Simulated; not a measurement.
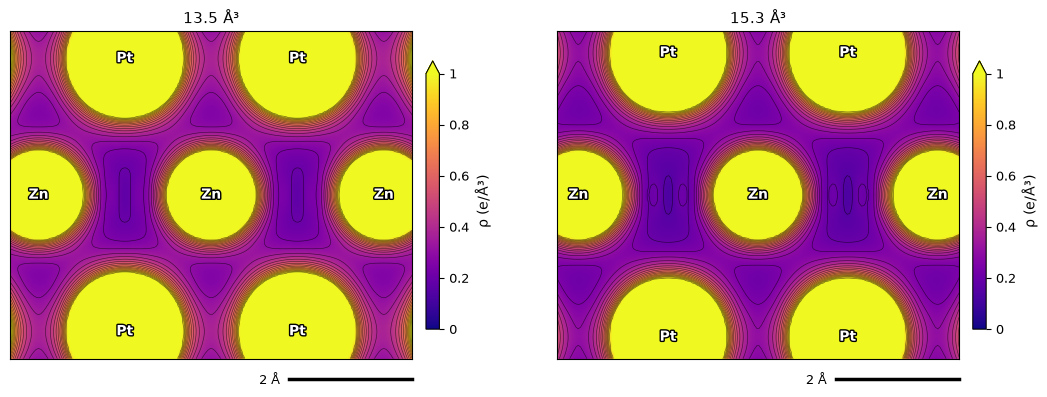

ZnPt. The valence charge density (pseudo) of cells scaled evenly to different volumes (given per atom above each panel), on the (101) plane of each (indices in the axes of the cell below), at one length scale and on one colour scale.

Level of theory: DFT, PBE, PAW with the program's default frozen-core files, scalar-relativistic.

Core electrons are frozen (PAW), and the valence fields are smoothed inside the atomic spheres.

The largest cell:

```yaml
crystal:
  lattice:
    - [2.92017, 0.00000, 0.00000]
    - [0.00000, 2.92017, 0.00000]
    - [0.00000, 0.00000, 3.57884]
  atoms:
    - { symbol: Zn, position: [0.50000, 0.50000, 0.50000] }
    - { symbol: Pt, position: [0.00000, 0.00000, 0.00000] }
```

| volume (Å³/atom) | Zn–Pt contact in the plane (Å) | ρ at its midpoint (e/Å³) | pressure (GPa) | 
| --- | --- | --- | --- |
| 13.54 | 2.626 | 0.365 | 15.9 | 
| 14.40 | 2.680 | ? | ? | 
| 15.26 | 2.732 | 0.300 | −6.9 | 

Q: What values belong in the row with question marks?

A: Over the known rows ln ρ falls by 1.85 per Å of Zn–Pt distance (the line through the two), which gives 0.330 e/Å³ at 2.680 Å; the calculation gives 0.330 e/Å³. For the pressure, a straight line in volume between the neighbouring rows gives 4.5 GPa; the calculation gives 2.5, lower because pressure rises ever faster on compression.

Timing: 3 timed runs behind this (inputs of 2 atoms) took 5.6 to 21 s of wall time each, on one thread (processor not recorded). Launch command: `dft run input.yaml --threads 1 --pin off --max-ram 2048MiB --backend cpu --events-out ev --progress --plain --runs-dir out`. The program was a development build.
